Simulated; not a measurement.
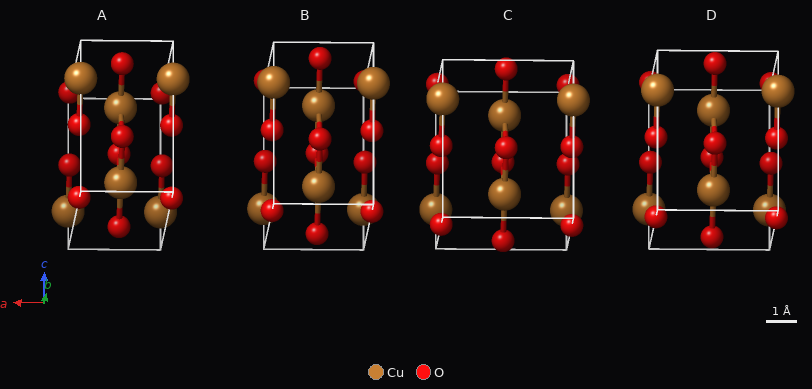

4 geometries from one relaxation of a crystal of CuO2 (set up in Cmcm) (coarse preliminary run), in shuffled order. A ball-and-stick model of the conventional cell (2 times the calculation's cell), seen from a free direction. Lengths and directions refer to the drawn axes.

Case: 2 of 2 Li taken out, relaxed.

Computed with an electronic-structure code, DFT PBE+U+D3(BJ), scalar-relativistic, plane waves, PAW. (plane-wave cutoff 420 eV; k-point mesh 6 × 6 × 4; occupations gaussian; smearing width 0.1 eV; U Cu 4.0 eV; collinear spin; cell and atoms relaxed; force threshold 0.0325 eV/Å; at most 70 steps)

Order the frames from highest to lowest energy.

Answer. A, B, D, C. They are steps 0, 6, 22, 36, at +205 meV per atom, +129 meV per atom, +75.3 meV per atom relative to the last. The largest moves relative to the cell, 0.54 Å, are those of O atoms. Largest moves by element: O 0.54 Å, Cu 0.02 Å. The volume changes by −19.3 %, with a 3.150 → 4.455 Å (+41.4 %), b 10.053 → 5.493 Å (−45.4 %), c 5.242 → 5.472 Å (+4.4 %). Near-neighbour distances that change, for instance: Cu–Cu 2.622 → 2.736 Å, Cu–O 1.832 → 1.845 Å. Bond angles that change, for instance: O–Cu–O 87.2° → 95.7°, Cu–O–Cu 91.2° → 95.7°, O–Cu–O 88.8° → 84.3°. The space group (tolerance 0.01 Å) goes from Cmcm (No. 63) to Cmmm (No. 65). Over 28 accepted moves (36 points after the start) the energy falls by 205 meV per atom. The largest force component goes from 0.75 to 0.0035 eV/Å. The pressure goes from −0.96 to 0.09 GPa. The line search rejected the trial steps at points 14, 16, 27 of the run, counted from 0. At 5 points the geometry stayed and the basis and grid were re-selected for the new cell (energy shift of 10.5 meV per atom at most each time). The program noted that the starting moments weren't kept.

The PBE+U+D3(BJ) cell relaxation behind this (6 atoms in its input) needed 3.2 min on 2 threads of AMD EPYC 9R14 (Zen 4), with a peak memory of 0.72 GiB. The command was `dft run input.yaml --threads 2 --pin off --max-ram 5120MiB --backend cpu --events-out ev --progress --plain --runs-dir out`. The host was shared, so the time is rough. The program was a development build.
